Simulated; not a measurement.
# Run report: Ti$_{3}$BO$_{6}$, single-point calculation (part 1 of 3)

The run: single-point calculation of Ti$_{3}$BO$_{6}$ (slab, 10 atoms in the cell). Method and program: DFT, PBEsol, plane waves, PAW, spin-polarised.

The structure derives from an entry of the Crystallography Open Database. Figures and captions count atoms from 1; the log counts them from 0 in places.

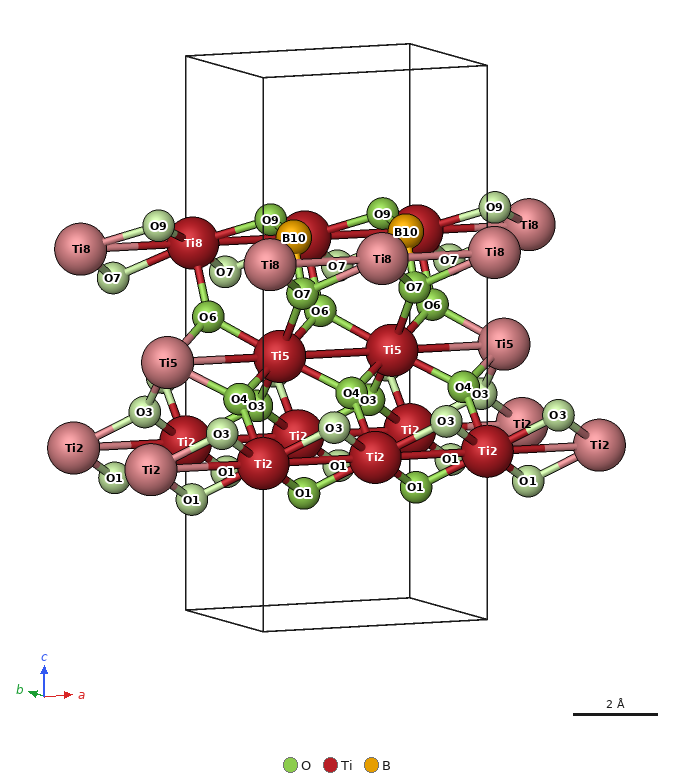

Fig. 1: The input geometry (ball-and-stick view of the 2 × 1 repeat of the cell, with the vacuum cut short, seen slightly off an axis; neighbours outside the cell are drawn fainter; atoms are numbered from 1 in the order of the input). An atom can appear more than once, as a periodic image.

### Key numbers

| quantity | value |
| --- | --- |
| outcome | converged |
| electrons treated | 75 |
| free energy | −10948.8714 eV |
| Fermi energy | −0.228 eV |
| gap on the k-point mesh | none (metallic) |
| net moment of the cell | 0.39 μB |
| integrated absolute moment | 0.43 μB |
| largest force (length of the vector) | 4.163 eV/Å |
| hardware | 2 threads of Intel Xeon (Granite Rapids), 32 GiB of memory available, shared host |
| wall time | 1.8 min (CPU time 3.4 min) |
| peak memory | 1.1 GiB |

### Notes

Settings chosen away from the usual ones: basis.ecutwfc set to 450 eV (from 420); scf.mixing.preconditioner set to kerker_dos. Warnings of the run: the state was not tested for a lower one.

### The input
```yaml
crystal:
  lattice:
    - [2.9389940179, 0.0, 0.0]
    - [0.0, 4.5912476121, 0.0]
    - [0.0, 0.0, 25.3869879129]
  atoms:
    - { symbol: O, position: [0.5, 0.1955612562, 0.3348171917] }
    - { symbol: Ti, position: [0.0, 0.0, 0.3701845285] }
    - { symbol: O, position: [0.5, 0.8044387438, 0.4055518652] }
    - { symbol: O, position: [0.0, 0.3044387438, 0.4252424054] }
    - { symbol: Ti, position: [0.4996099043, 0.5088802423, 0.4587543065] }
    - { symbol: O, position: [5.68802e-05, 0.7079067521, 0.4952876556] }
    - { symbol: O, position: [0.5000314315, 0.2146696249, 0.5246834491] }
    - { symbol: Ti, position: [3.64684e-05, -0.0912083176, 0.5613461671] }
    - { symbol: O, position: [0.5000965261, 0.6258734803, 0.5865465567] }
    - { symbol: B, position: [0.5001494944, 0.3281860041, 0.5755267196], spin: 1.0 }
basis:
  ecutwfc: "450 eV"
kpoints:
  mp_grid: { grid: [9, 6, 1] }
hamiltonian:
  xc: pbesol
scf:
  occupations: { method: gaussian, width: 0.05 }
  mixing: { preconditioner: kerker_dos }
output:
  forces: true
  eigenvalues: true
magnetization:
  spin_polarized: true
efield:
  axis: 3
  dipole_correction: true
  ramp_width: 0.04
```

Command:
```bash
dft run input.yaml --threads 2 --pin off --max-ram 5120MiB --backend cpu --events-out ev --progress --plain --runs-dir out
```

### What the program printed
```
Engine: dft, x86_64-unknown-linux-gnu
Pseudopotentials: kind: paw
Pseudopotential: O, paw, valence charge 6, recommended cutoff 420 eV (normal), O.paw
Pseudopotential: Ti, paw, valence charge 12, recommended cutoff 420 eV (normal), Ti.paw
Pseudopotential: B, paw, valence charge 3, recommended cutoff 420 eV (normal), B.paw
Functional definition: PBEsol
  exchange = pbesol_x
  correlation = pbesol_c
Crystal: 10 atoms, lattice volume = 342.563 Å³
Basis set: ecut = 450 eV, 7363 PW (Γ), exchange–correlation on 48×64×360 points (8 copies of the dense FFT grid, shifted against one another)
Bands: 48, of which v1, the nominal top of the filled ones, is band 38 counted from 1 (37 counted from 0)
Symmetry: 1 space group operations
k-points: 28 of 54 (time reversal used)
Non-local potential: O, projectors of the file, l = 0: 2, l = 1: 2, l = 2: 1
Non-local potential: Ti, projectors of the file, l = 0: 3, l = 1: 2, l = 2: 3, l = 3: 1
Non-local potential: B, projectors of the file, l = 0: 2, l = 1: 2, l = 2: 1
PAW form: soft (Blöchl's): semilocal exchange-correlation on the pseudo side does not see the compensation charge
PAW frozen core: O, regenerated for the run's functional, and the local potential with it (the file was generated under x = pbe(κ = 0.804, μ = 0.2195149727645171), c = pbe(β = 0.06672455060314922))
PAW frozen core: Ti, regenerated for the run's functional, and the local potential with it (the file was generated under x = pbe(κ = 0.804, μ = 0.2195149727645171), c = pbe(β = 0.06672455060314922))
PAW frozen core: B, regenerated for the run's functional, and the local potential with it (the file was generated under x = pbe(κ = 0.804, μ = 0.2195149727645171), c = pbe(β = 0.06672455060314922))
PAW one-centre angular grid: O, 110 points (default); XC on 64 Gauss nodes
PAW one-centre angular grid: Ti, 590 points (default); XC on 64 Gauss nodes
PAW one-centre angular grid: B, 110 points (default); XC on 64 Gauss nodes
Initial density: superposition of atomic densities (neutral atoms: chi_scale 0, normalization atom)
Starting moments: Σ|m| = 1 μB on 1 of 10 sites
Initial wavefunctions: pseudopotential atomic-orbital guess
Functional: x = pbesol(κ = 0.804, μ = 0.12345679012345678), c = pbesol(β = 0.046)
spin=Collinear: DOS-adaptive Kerker preconditioning applied to the charge; magnetization (m = ρ↑ − ρ↓) channel mixes plain (no charge-response kernel on spin).
```
